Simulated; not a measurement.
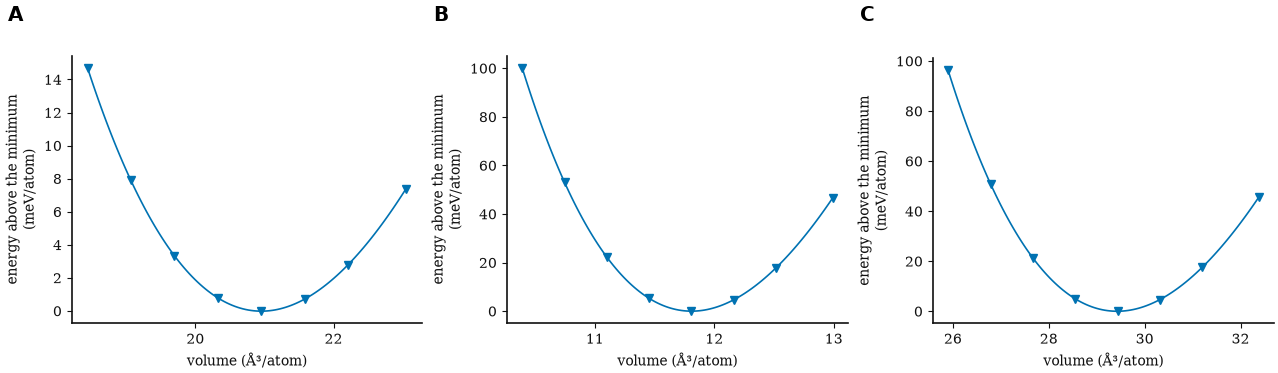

Each panel shows the energy above the minimum against volume for one of these solids: Li, Fm-3m (No. 225); Sb, Pm-3m (No. 221); ZnO, P6_3mc (No. 186).

Method: third-order Birch-Murnaghan fit to density functional energies at scaled volumes of the given relaxed cell, shape and atoms relaxed at each volume (as far as symmetry leaves them free); energies count from the fitted minimum; plane waves with PAW datasets, Γ-centred k mesh. Level: r2SCAN, no spin polarisation.

> Match the panels to the solids.

A is Li (energy above the minimum from 0.0 meV/atom to 14.7 meV/atom, V0 20.95 Å³/atom, B0 13 GPa); B is ZnO (energy above the minimum from 0.0 meV/atom to 100.1 meV/atom, V0 11.81 Å³/atom, B0 150 GPa); C is Sb (energy above the minimum from 0.0 meV/atom to 96.3 meV/atom, V0 29.43 Å³/atom, B0 58.3 GPa).

Run times: 24 of the runs behind this took 1 to 92 s of wall time each (median 5 s), on 1 to 4 threads of various AMD EPYC, Arm Neoverse and Intel Xeon processors. The hosts were shared with other jobs. The program was a development build.
